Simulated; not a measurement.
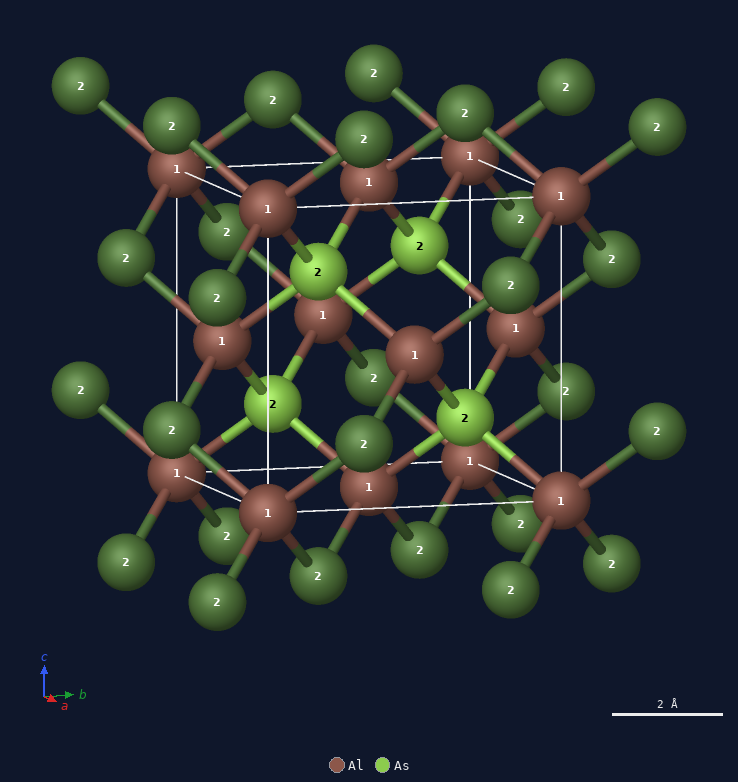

*The structure (ball-and-stick view of the cell 4 times as large as that of the calculation, set on its symmetry axes, seen slightly off an axis; neighbours outside the cell are drawn fainter; atoms are numbered from 1 in the order of the input).*

Near neighbours in the crystal (not all of them lie inside the picture): Al has 4 As at 2.44 Å; As has 4 Al at 2.44 Å.

# Run report: AlAs, phonon calculation (part 1 of 2)

System: AlAs (F-43m, 2 atoms in the cell).
Method: DFT, LDA, plane waves, PAW, no spin polarisation.

The structure derives from an entry of the Crystallography Open Database. Figures and captions count atoms from 1; the log counts them from 0 in places.

## The input
```yaml
crystal:
  lattice:
    - [0.0, 2.81457196612, 2.81457196612]
    - [2.81457196612, 0.0, 2.81457196612]
    - [2.81457196612, 2.81457196612, 0.0]
  atoms:
    - { symbol: Al, position: [0.0, 0.0, 0.0] }
    - { symbol: As, position: [0.75, 0.75, 0.75] }
kpoints:
  mp_grid: { grid: [6, 6, 6], shift: [0.5, 0.5, 0.5] }
scf:
  occupations: { method: fixed }
  eigensolver: { kind: davidson }
hamiltonian:
  xc: lda
  pseudopotentials: { kind: paw }
phonons:
  qmesh: [2, 2, 2]
  qpath:
    path:
      - [0.0, 0.0, 0.0]
      - [-0.5, -0.5, 0.0]
      - [-0.375, -0.375, 0.25]
      - [-0.375, 0.0, 0.375]
      - [0.0, 0.0, 0.0]
      - [0.0, 0.0, 0.5]
      - [-0.5, -0.25, 0.25]
      - [-0.5, -0.5, 0.0]
    npoints: 6
  temperatures: { t_min: 0, t_max: 1000, t_step: 100 }
basis:
  precision: f64
```

Launched with:
```bash
dft run input.yaml --threads 2 --pin off --max-ram 5120MiB --backend cpu --events-out ev --progress --plain --runs-dir out
```

## What the program printed
```
Warning: crystal.symmetry: narrowed to the stabiliser of the k-point mesh — unitary ops 24 → 6; excluded 18 operations that carry a point of the 6×6×6 mesh (shift [0.5, 0.5, 0.5]) off the mesh (the run samples exactly the mesh kpoints.mp_grid names, as under crystal.symmetry.detect: false, and its converged state has the mesh's symmetry, not the crystal's; ε∞, the Born charges and the force constants of a linear response (`dielectric:` by the response, `phonons.method: dfpt`) are averaged over those of the crystal's operations that the state keeps within a tolerance, where `mesh_tensors`, `unaveraged_element` or `gamma_mean_max_change_ev_ang2` stands beside them; a row that `dielectric.field_direction` solves alone is averaged likewise, with nothing beside; a Γ-centred mesh of equal divisions is mapped onto itself by every operation and keeps the whole group, as does a half-shifted one under kpoints.further_shifts: images)
Warning: phonons: the dynamical matrix that this run interpolates holds no multipole term above the dipole-dipole one, and a site of this crystal is no centre of inversion, so its interpolated transverse optical and acoustic branches and sound speeds can stay off near Gamma, and the density of states and the thermodynamics with them. What a run solves at a wave vector of phonons.qpoints, Gamma apart, where the deck admits one, is free of this, and under fd what a larger phonons.supercell samples
Engine: dft, aarch64-unknown-linux-gnu
Pseudopotentials: kind: paw
Pseudopotential: Al, paw, valence charge 3, recommended cutoff 420 eV (normal), Al.paw
Pseudopotential: As, paw, valence charge 15, recommended cutoff 420 eV (normal), As.paw
Functional definition: SPW92
  exchange = slater_x
  correlation = pw_c
davidson cushion auto → on  (no smearing: the cushion is to keep the highest requested band from converging to the state above it; pin scf.eigensolver.cushion to override)
Crystal: 4 atoms, lattice volume = 89.186 Å³
Basis set: ecut = 420 eV, 1739 PW (Γ), FFT grids on a1, a2, −a1+a2+a3
Bands: 22, of which v1, the nominal top of the filled ones, is band 18 counted from 1 (17 counted from 0)
Symmetry: 4 space group operations
k-points: 36 of 108 (time reversal used)
Non-local potential: Al, projectors of the file, l = 0: 2, l = 1: 2, l = 2: 1
Non-local potential: As, projectors of the file, l = 0: 2, l = 1: 2, l = 2: 3, l = 3: 1
PAW form: soft (Blöchl's): semilocal exchange-correlation on the pseudo side does not see the compensation charge
PAW frozen core: Al, regenerated for the run's functional, and the local potential with it (the file was generated under x = pbe(κ = 0.804, μ = 0.2195149727645171), c = pbe(β = 0.06672455060314922))
PAW frozen core: As, regenerated for the run's functional, and the local potential with it (the file was generated under x = pbe(κ = 0.804, μ = 0.2195149727645171), c = pbe(β = 0.06672455060314922))
PAW one-centre angular grid: Al, 110 points (default); XC on 64 Gauss nodes
PAW one-centre angular grid: As, 590 points (default); XC on 64 Gauss nodes
Initial density: handed on by an earlier stage of this run
Initial wavefunctions: those handed on with the density
Functional: x = slater, c = lda
SCF iter   1: F=—  HF=-10574.983553 eV  |F-HF|=—  |Δ(HF+E_count)|=         —  Δρ=1.92e-7  dr2=1.34e-11  ethr=1.74e-12  ⟨swp⟩=2.0  Hψ=1764  notcnv=0
preconditioner: auto → Resta (q_TF=auto, 2.345 Å⁻¹)  ε∞=4.5  [insulator: Δε(μ)=1.654 eV  Ē_g=8.449 eV  n_scr=20 (ndim 8)  ℏωp=15.7 eV  f_vac=0.002  ε∞_Penn≈4.5]
SCF iter   2: F=-10574.983553 eV  HF=-10574.983553 eV  |F-HF|=1.82e-12  |Δ(HF+E_count)|=  7.28e-12  Δρ=1.05e-7  dr2=3.86e-12  ethr=1.00e-12  ⟨swp⟩=2.0  Hψ=1764  notcnv=0
SCF 1 converged in 2 iterations: F = -10574.983553 eV  dr2 = 3.86e-12
  Residual-converged pass: ⟨swp⟩=3.0  Hψ=2045  notcnv=0  max |occ|·‖R‖ = 1.7e-7 eV (tolerance 1.7e-7 eV)  dr2=3.65e-12  dr2_onsite=8.64e-13  max |Δocc| = 0.0e0
  greatest PAW one-centre occupation: 0.999 electrons in one spin orbital (limit 2), on the As atom at site 3 (counted from 0), in its partial waves of l = 2
Crystal: 2 atoms, lattice volume = 44.593 Å³
Basis set: ecut = 420 eV, 893 PW (Γ), exchange–correlation on 54×54×54 points (8 copies of the dense FFT grid, shifted against one another)
Bands: 13, of which v1, the nominal top of the filled ones, is band 9 counted from 1 (8 counted from 0)
Symmetry: 24 space group operations
k-points: 46 of 216 (irreducible under 4 space group operations, time reversal used)
Initial density: read from a saved state, or passed on in memory by an earlier SCF of this step, an earlier step, the calling program or the single point that the run made first
Initial wavefunctions: pseudopotential atomic-orbital guess
iter 1 solved again at ethr=6.55e-7 eV; its pass at ethr=1.00e-1 eV (dr2=1.18e-4 eV) is discarded
SCF iter   1: F=—  HF=-5287.478555 eV  |F-HF|=—  |Δ(HF+E_count)|=         —  Δρ=3.26e-4  dr2=8.48e-5  ethr=6.55e-7  ⟨swp⟩=7.4  Hψ=5642  notcnv=0
preconditioner: auto → none  [insulator: Δε(μ)=1.325 eV  Ē_g=9.949 eV  n_scr=14 (ndim 8)  ℏωp=15.7 eV  f_vac=0.001  ε∞_Penn≈3.5]
iter 2 solved again at ethr=2.26e-8 eV; its pass at ethr=4.71e-7 eV (dr2=4.06e-6 eV) is discarded
SCF iter   2: F=—  HF=-5287.478528 eV  |F-HF|=—  |Δ(HF+E_count)|=   2.67e-5  Δρ=1.06e-4  dr2=4.12e-6  ethr=2.26e-8  ⟨swp⟩=3.1  Hψ=3055  notcnv=0
SCF iter   3: F=—  HF=-5287.478527 eV  |F-HF|=—  |Δ(HF+E_count)|=   1.21e-6  Δρ=4.17e-5  dr2=6.51e-7  ethr=2.26e-8  ⟨swp⟩=2.2  Hψ=1392  notcnv=0
SCF iter   4: F=—  HF=-5287.478527 eV  |F-HF|=—  |Δ(HF+E_count)|=   5.16e-8  Δρ=7.60e-6  dr2=1.31e-8  ethr=3.61e-9  ⟨swp⟩=2.8  Hψ=1421  notcnv=0
SCF iter   5: F=—  HF=-5287.478527 eV  |F-HF|=—  |Δ(HF+E_count)|=   1.37e-8  Δρ=2.92e-6  dr2=1.43e-9  ethr=7.26e-11  ⟨swp⟩=4.0  Hψ=2246  notcnv=0
SCF iter   6: F=—  HF=-5287.478527 eV  |F-HF|=—  |Δ(HF+E_count)|=   1.79e-9  Δρ=4.52e-7  dr2=1.10e-10  ethr=7.97e-12  ⟨swp⟩=4.0  Hψ=2191  notcnv=0
SCF iter   7: F=-5287.478527 eV  HF=-5287.478527 eV  |F-HF|=4.91e-11  |Δ(HF+E_count)|=  1.03e-10  Δρ=1.37e-7  dr2=9.69e-12  ethr=1.00e-12  ⟨swp⟩=3.0  Hψ=1559  notcnv=0
SCF 2 converged in 7 iterations: F = -5287.478527 eV  dr2 = 9.69e-12
  greatest PAW one-centre occupation: 0.999 electrons in one spin orbital (limit 2), on the As atom at site 1 (counted from 0), in its partial waves of l = 2
NSCF: frozen V_eff on 2 k-points
DFPT response loops at Γ: preconditioner auto → none (the input reference at scf.mixing.eps_inf says where Resta's filter doesn't serve); β = 0.50; Broyden in place of MSR1
── the response to a field inside a basis, on 8×8×8 k-points: an SCF that follows is theirs, and a resumed run solves both again ──
Bands: 10, of which v1, the nominal top of the filled ones, is band 9 counted from 1 (8 counted from 0)
k-points: 60
Initial wavefunctions: pseudopotential atomic-orbital guess (no wavefunctions were taken with the density)
Eigensolver: Dense (60 Hₖ)
SCF iter   1: F=—  HF=-5287.490276 eV  |F-HF|=—  |Δ(HF+E_count)|=         —  Δρ=3.48e-4  dr2=8.85e-5  ethr=1.00e-1
preconditioner: auto → none  [insulator: Δε(μ)=1.514 eV  Ē_g=7.710 eV  n_scr=14 (ndim 8)  ℏωp=15.7 eV  f_vac=0.001  ε∞_Penn≈5.2]
SCF iter   2: F=—  HF=-5287.490247 eV  |F-HF|=—  |Δ(HF+E_count)|=   2.81e-5  Δρ=1.22e-4  dr2=5.32e-6  ethr=4.91e-7
SCF iter   3: F=—  HF=-5287.490246 eV  |F-HF|=—  |Δ(HF+E_count)|=   1.43e-6  Δρ=4.99e-5  dr2=9.56e-7  ethr=2.96e-8
SCF iter   4: F=-5287.490246 eV  HF=-5287.490246 eV  |F-HF|=1.36e-9  |Δ(HF+E_count)|=   1.48e-7  Δρ=6.41e-6  dr2=1.19e-8  ethr=5.31e-9
SCF 1 converged in 4 iterations: F = -5287.490246 eV  dr2 = 1.19e-8
DFPT response loops at Γ: mixed as the last ones told, above
Symmetry: 2 space group operations
iter 1 solved again at ethr=6.03e-8 eV; its pass at ethr=1.00e-1 eV (dr2=2.17e-5 eV) is discarded
SCF iter   1: F=—  HF=-10574.983523 eV  |F-HF|=—  |Δ(HF+E_count)|=         —  Δρ=6.67e-5  dr2=4.21e-6  ethr=6.03e-8  ⟨swp⟩=7.3  Hψ=4073  notcnv=0  defer=46
preconditioner: auto → Resta (q_TF=auto, 2.345 Å⁻¹)  ε∞=4.5  [insulator: Δε(μ)=1.648 eV  Ē_g=8.449 eV  n_scr=20 (ndim 8)  ℏωp=15.7 eV  f_vac=0.002  ε∞_Penn≈4.5]
SCF iter   2: F=—  HF=-10574.983523 eV  |F-HF|=—  |Δ(HF+E_count)|=   6.56e-7  Δρ=3.92e-5  dr2=1.64e-6  ethr=1.17e-8  ⟨swp⟩=3.1  Hψ=1819  notcnv=0  defer=29
iter 3 solved again at ethr=7.95e-11 eV; its pass at ethr=4.57e-9 eV (dr2=2.86e-8 eV) is discarded
SCF iter   3: F=—  HF=-10574.983522 eV  |F-HF|=—  |Δ(HF+E_count)|=   3.47e-7  Δρ=4.65e-6  dr2=2.93e-8  ethr=7.95e-11  ⟨swp⟩=3.8  Hψ=4457  notcnv=0  defer=11
SCF iter   4: F=—  HF=-10574.983522 eV  |F-HF|=—  |Δ(HF+E_count)|=   1.96e-8  Δρ=2.52e-6  dr2=8.84e-9  ethr=7.95e-11  ⟨swp⟩=3.2  Hψ=2522  notcnv=0  defer=4
SCF iter   5: F=—  HF=-10574.983522 eV  |F-HF|=—  |Δ(HF+E_count)|=  5.07e-10  Δρ=5.81e-7  dr2=5.29e-10  ethr=2.46e-11  ⟨swp⟩=3.1  Hψ=1948  notcnv=0  defer=1
SCF iter   6: F=—  HF=-10574.983522 eV  |F-HF|=—  |Δ(HF+E_count)|=  7.82e-11  Δρ=1.42e-7  dr2=2.27e-11  ethr=1.47e-12  ⟨swp⟩=3.7  Hψ=2083  notcnv=0
SCF iter   7: F=-10574.983522 eV  HF=-10574.983522 eV  |F-HF|=1.82e-12  |Δ(HF+E_count)|=  7.28e-12  Δρ=2.41e-8  dr2=7.57e-13  ethr=1.00e-12  ⟨swp⟩=2.0  Hψ=1764  notcnv=0
SCF 2 converged in 7 iterations: F = -10574.983522 eV  dr2 = 7.57e-13
  Residual-converged pass: ⟨swp⟩=4.3  Hψ=2929  notcnv=0  max |occ|·‖R‖ = 9.7e-9 eV (tolerance 1.0e-8 eV)  dr2=1.58e-12  dr2_onsite=3.80e-12  max |Δocc| = 0.0e0
iter 1 solved again at ethr=2.03e-12 eV; its pass at ethr=1.00e-1 eV (dr2=7.32e-10 eV) is discarded
SCF iter   1: F=—  HF=-10574.983508 eV  |F-HF|=—  |Δ(HF+E_count)|=         —  Δρ=3.99e-7  dr2=7.07e-11  ethr=2.03e-12  ⟨swp⟩=7.6  Hψ=5437  notcnv=0  defer=67  reapply=36
preconditioner: auto → Resta (q_TF=auto, 2.345 Å⁻¹)  ε∞=4.5  [insulator: Δε(μ)=1.645 eV  Ē_g=8.449 eV  n_scr=20 (ndim 8)  ℏωp=15.7 eV  f_vac=0.002  ε∞_Penn≈4.5]
SCF iter   2: F=—  HF=-10574.983508 eV  |F-HF|=—  |Δ(HF+E_count)|=  1.82e-12  Δρ=2.24e-7  dr2=2.28e-11  ethr=1.00e-12  ⟨swp⟩=11.1  Hψ=2215  notcnv=1
SCF iter   3: F=-10574.983508 eV  HF=-10574.983508 eV  |F-HF|=5.46e-12  |Δ(HF+E_count)|=  5.46e-12  Δρ=2.35e-8  dr2=6.02e-13  ethr=1.00e-12  ⟨swp⟩=2.0  Hψ=1764  notcnv=0
SCF 3 converged in 3 iterations: F = -10574.983508 eV  dr2 = 6.02e-13
  Residual-converged pass: ⟨swp⟩=4.0  Hψ=2776  notcnv=0  max |occ|·‖R‖ = 9.8e-9 eV (tolerance 1.0e-8 eV)  dr2=7.49e-13  dr2_onsite=1.06e-12  max |Δocc| = 0.0e0
Symmetry: 1 space group operations
k-points: 54 of 108 (time reversal used)
iter 1 solved again at ethr=2.66e-8 eV; its pass at ethr=1.00e-1 eV (dr2=9.59e-6 eV) is discarded
SCF iter   1: F=—  HF=-10574.983534 eV  |F-HF|=—  |Δ(HF+E_count)|=         —  Δρ=6.78e-5  dr2=3.93e-6  ethr=2.66e-8  ⟨swp⟩=7.4  Hψ=6453  notcnv=0  defer=86
preconditioner: auto → Resta (q_TF=auto, 2.345 Å⁻¹)  ε∞=4.5  [insulator: Δε(μ)=1.652 eV  Ē_g=8.449 eV  n_scr=20 (ndim 8)  ℏωp=15.7 eV  f_vac=0.002  ε∞_Penn≈4.5]
SCF iter   2: F=—  HF=-10574.983533 eV  |F-HF|=—  |Δ(HF+E_count)|=   7.62e-7  Δρ=3.75e-5  dr2=1.10e-6  ethr=1.09e-8  ⟨swp⟩=3.2  Hψ=2744  notcnv=0  defer=68
iter 3 solved again at ethr=5.20e-11 eV; its pass at ethr=3.06e-9 eV (dr2=1.87e-8 eV) is discarded
SCF iter   3: F=—  HF=-10574.983533 eV  |F-HF|=—  |Δ(HF+E_count)|=   1.67e-7  Δρ=3.89e-6  dr2=1.92e-8  ethr=5.20e-11  ⟨swp⟩=4.6  Hψ=6790  notcnv=0  defer=28
SCF iter   4: F=—  HF=-10574.983533 eV  |F-HF|=—  |Δ(HF+E_count)|=   3.55e-9  Δρ=1.27e-6  dr2=1.68e-9  ethr=5.20e-11  ⟨swp⟩=3.5  Hψ=3230  notcnv=0  defer=9
SCF iter   5: F=—  HF=-10574.983533 eV  |F-HF|=—  |Δ(HF+E_count)|=  2.89e-10  Δρ=2.14e-7  dr2=5.81e-11  ethr=4.67e-12  ⟨swp⟩=3.3  Hψ=3038  notcnv=0  defer=7
SCF iter   6: F=-10574.983533 eV  HF=-10574.983533 eV  |F-HF|=3.64e-12  |Δ(HF+E_count)|=  1.27e-11  Δρ=3.74e-8  dr2=1.75e-12  ethr=1.00e-12  ⟨swp⟩=3.3  Hψ=2753  notcnv=0
SCF 4 converged in 6 iterations: F = -10574.983533 eV  dr2 = 1.75e-12
  Residual-converged pass: ⟨swp⟩=5.0  Hψ=4591  notcnv=0  max |occ|·‖R‖ = 9.5e-9 eV (tolerance 1.0e-8 eV)  dr2=2.45e-12  dr2_onsite=3.72e-12  max |Δocc| = 0.0e0
iter 1 solved again at ethr=2.78e-12 eV; its pass at ethr=1.00e-1 eV (dr2=1.00e-9 eV) is discarded
SCF iter   1: F=—  HF=-10574.983518 eV  |F-HF|=—  |Δ(HF+E_count)|=         —  Δρ=4.14e-7  dr2=1.00e-10  ethr=2.78e-12  ⟨swp⟩=7.6  Hψ=8102  notcnv=0  defer=87  reapply=54
preconditioner: auto → Resta (q_TF=auto, 2.345 Å⁻¹)  ε∞=4.5  [insulator: Δε(μ)=1.651 eV  Ē_g=8.449 eV  n_scr=20 (ndim 8)  ℏωp=15.7 eV  f_vac=0.002  ε∞_Penn≈4.5]
SCF iter   2: F=—  HF=-10574.983518 eV  |F-HF|=—  |Δ(HF+E_count)|=  1.46e-11  Δρ=2.22e-7  dr2=2.61e-11  ethr=1.00e-12  ⟨swp⟩=10.8  Hψ=3247  notcnv=0
SCF iter   3: F=-10574.983518 eV  HF=-10574.983518 eV  |F-HF|=3.64e-12  |Δ(HF+E_count)|=    0.00e0  Δρ=3.73e-8  dr2=1.20e-12  ethr=1.00e-12  ⟨swp⟩=2.0  Hψ=2646  notcnv=0
SCF 5 converged in 3 iterations: F = -10574.983518 eV  dr2 = 1.20e-12
  Residual-converged pass: ⟨swp⟩=4.0  Hψ=4347  notcnv=0  max |occ|·‖R‖ = 9.1e-9 eV (tolerance 1.0e-8 eV)  dr2=1.18e-12  dr2_onsite=1.22e-12  max |Δocc| = 0.0e0
iter 1 solved again at ethr=2.97e-7 eV; its pass at ethr=1.00e-1 eV (dr2=1.07e-4 eV) is discarded
```

The run behind this took 1.9 min of wall time on 2 threads of Arm Neoverse V1, with a peak memory of 0.46 GiB. The host was shared with other jobs. The program was a development build.
